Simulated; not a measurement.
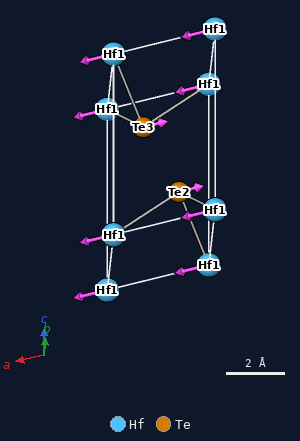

One vibrational mode of solid HfTe₂ at the zone centre. Displacements are drawn as pink arrows; their common scale and sign are arbitrary. The picture is a ball-and-stick view of the cell of the calculation, seen from a free direction.

These are results of an electronic-structure code, DFT PBE, scalar-relativistic, plane waves, PAW, not measurements.

Input
```yaml
crystal:
  lattice:
    - [3.96718931, -2.9e-09, 0.0]
    - [-1.9835946525, 3.4356867255, 0.0]
    - [0.0, 0.0, 7.2078817172]
  atoms:
    - { symbol: Hf, position: [0.0, 0.0, 0.0] }
    - { symbol: Te, position: [0.3333333333, 0.6666666667, 0.2467620526] }
    - { symbol: Te, position: [0.6666666667, 0.3333333333, 0.7532379474] }
basis:
  ecutwfc: 420
kpoints:
  mp_grid: { grid: [12, 12, 8] }
hamiltonian:
  xc: pbe
scf:
  occupations: { method: fermi_dirac, width: 0.15 }
output:
  eigenvalues: true
phonons:
  method: dfpt
  eigenvectors: true
  qmesh: [2, 2, 1]
  temperatures: { t_max: 1000, t_step: 100 }
  qpath:
    path:
      - [[0.0, 0.0, 0.0], [0.5, 0.0, 0.0], [0.33333333, 0.33333333, 0.0], [0.0, 0.0, 0.0], [0.0, 0.0, 0.5], [0.5, 0.0, 0.5], [0.33333333, 0.33333333, 0.5], [0.0, 0.0, 0.5]]
      - [[0.5, 0.0, 0.5], [0.5, 0.0, 0.0]]
      - [[0.33333333, 0.33333333, 0.5], [0.33333333, 0.33333333, 0.0]]
    npoints: 8
```

Command:
```bash
dft run input.yaml --threads 1 --pin off --max-ram 2560MiB --backend cpu --events-out ev --progress --plain --runs-dir out
```

The frequencies depend somewhat on the k-mesh and the smearing.

What mode is this, and where does it lie in the spectrum?

Answer. This is the E_u mode (doubly degenerate; one member of the set is drawn) at 11.7 meV, the lowest optical level, infrared-active by symmetry. The Hf sublattice moves against the Te sublattice, along a; the kinetic energy is shared as Hf 59 %, Te 41 %. In this calculation the crystal has no gap, so free carriers would screen its infrared response.

Limits of the set-up: without a dispersion correction the spacing of layers or molecules that only dispersion holds together is unreliable.

Run time: the PBE phonon run behind this needed 20 min of wall time on one thread of AMD EPYC 9R45 (Zen 5), with a peak memory of 2.1 GiB. The host was shared with other jobs. The program was a development build.
